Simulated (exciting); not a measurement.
System: CdI2-type TiS$_{2}$, space group P-3m1 (No. 164), 3 atoms in the cell.

Space group P-3m1 (No. 164). a = 3.412 Å, b = 3.412 Å, c = 5.695 Å, α = 90.00°, β = 90.00°, γ = 120.00°
```
atom  site  symmetry       x       y       z
  Ti    1a      -3m.  0.0000  0.0000  0.0000
   S    2d       3m.  0.6667  0.3333  0.7500
```

Computed with exciting: PBE, all-electron LAPW+lo, shipped species files, valence relativity iora*, no spin polarisation, no spin-orbit coupling, 9×9×5 k mesh, Fermi-Dirac smearing of 0.05 eV.

What will the band structure and density of states look like? The path is Γ–M–K–Γ–A–L–H–A|L–M|K–H.

A metal: bands cross the Fermi level along this path. The last band that the electron count would fill rises to 0.06 eV above the Fermi level at Γ, leaving holes there, and the next band dips to 0.05 eV below it at L, holding electrons: an overlap of 0.12 eV. At A the nearest levels lie 0.11 eV below and 0.47 eV above the Fermi level. The density of states is about 0.3 per eV and cell at the Fermi level (mean within 0.1 eV) and changes fast nearby: within 0.3 eV it runs from 0.21 to 1.4 per eV and cell.

The bands overlap only a little at an even electron count, and semilocal functionals can close small gaps, so the real material need not be a metal. Bands are joined in order of energy, so crossings between the computed points show as kinks or gaps.

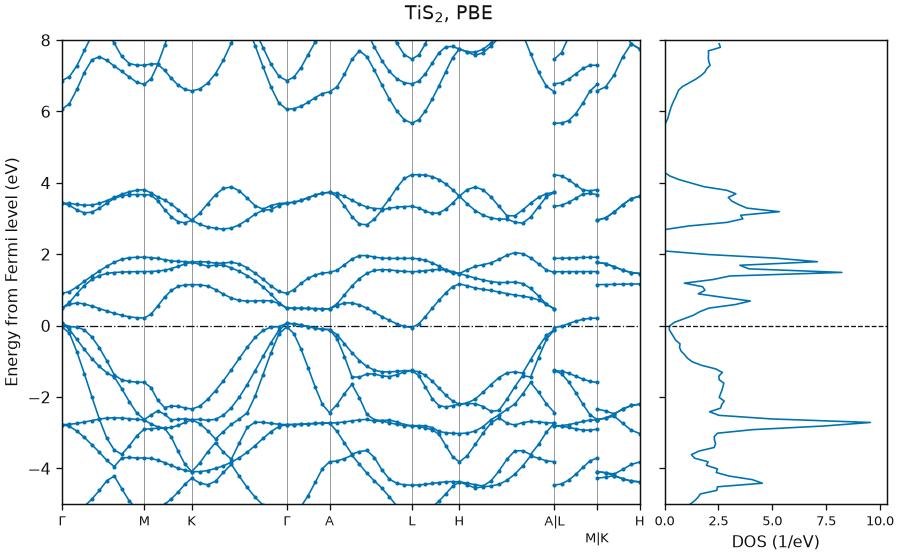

Band structure and density of states. Energies are counted from the Fermi level.

The PBE band structure behind this (3 atoms in its input) took 9.8 min (wall time) on one thread of Arm Neoverse V1. The command was `OMP_NUM_THREADS=1 exciting_smp`. The host was shared with other jobs, which can slow a run.
